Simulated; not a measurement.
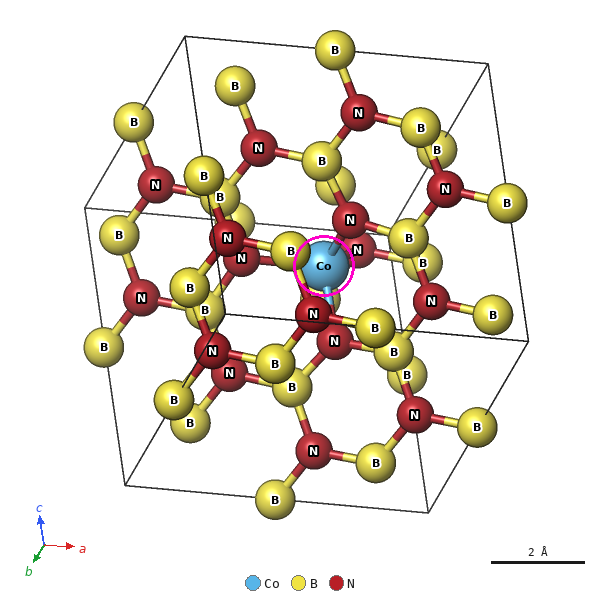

The figure gives a ball-and-stick picture of the atoms, viewed from a general direction. Thin lines show the supercell, with boundary atoms drawn in all their periodic places. The host is BN, in a cell of 32 sites, and the cell is neutral. A ring marks the defect's site.

### Describe the defect.

Cobalt on a boron site (a substitutional impurity). It is bonded to four N in a distorted tetrahedral arrangement at about 1.8 to 2.1 Å.

Electronic-structure method: unnamed code, DFT PBE+D3(BJ), scalar-relativistic, plane waves, PAW. Parameters: E_cut = 420 eV, k-point mesh 2×2×2, Gaussian smearing of 0.01 eV, collinear spins.

### Does the cell have a net magnetic moment?

Yes, a net moment of 2.0 μB per cell in this solution.

The atoms were relaxed in the host's cell with the program, DFT PBE+D3(BJ), scalar-relativistic, plane waves, PAW.

The PBE+D3(BJ) relaxation behind this (32 atoms in its input) needed 1.9 min on 4 threads of Arm Neoverse V2, with a peak memory of 0.94 GiB. The machine was shared with other jobs. The program was a development build.
